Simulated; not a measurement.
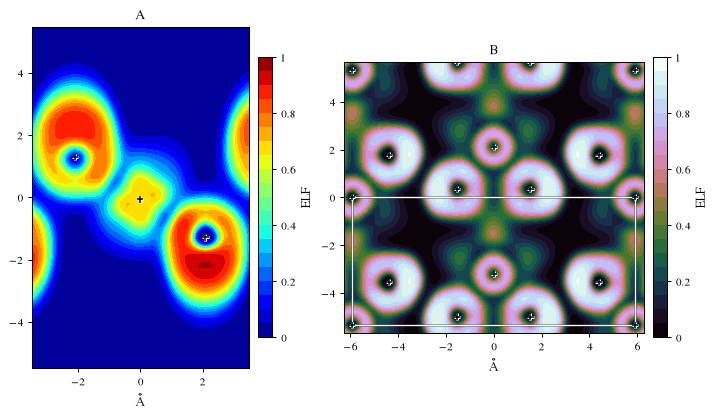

The ELF of 2 systems, each on a plane through atoms (crosses mark nuclei in the plane).

Theory: DFT PBE+D3(BJ), scalar-relativistic, plane waves, PAW.

System 1: WS₂, the (101) plane of the conventional cell. Space group P2₁/m; a structure from a database of computed crystals, not necessarily the ambient phase; changed on purpose from its base cell (mode 4 frozen in at -0.205 Å, equal normal strain along x, y and z -0.0250); not relaxed (largest force 1.4 eV/Å); computed pressure about 15 GPa in this cell.

System 2: PtSeS (slab), the (110) plane of the calculation cell, a cut from vacuum to vacuum. 

```xyz
3
Lattice="3.6222 0.0000 0.0000 -1.8111 3.1369 0.0000 0.0000 0.0000 22.6443" Properties=species:S:1:pos:R:3 pbc="T T T"
Pt    0.0000    0.0000   11.5905
S     0.0000    2.0913   10.3722
Se    1.8111    1.0456   12.9444
```

### Match each panel to its system.

Panel A is system 2, PtSeS: the plane holds Pt, S and Se. Pt–S (2.42 Å): the ELF peaks at about 0.90 in the valence shell of S, 0.8 Å from its nucleus, and is about 0.45 at the midpoint. Panel B is system 1, WS₂: the plane holds W and S. W–S (2.35 Å): the ELF peaks at about 0.85 in the valence shell of S, 0.8 Å from its nucleus, and is about 0.45 at the midpoint.

Of two timed runs behind this (PBE+D3(BJ) single point; inputs of 3 to 6 atoms), the shorter took 7.6 s of wall time and the longer 8.4 s, on 1 to 2 threads of AMD EPYC 9R45 (Zen 5) or Intel Xeon Platinum 8488C (Sapphire Rapids). The hosts were shared, so the times are rough. The program was a development build.
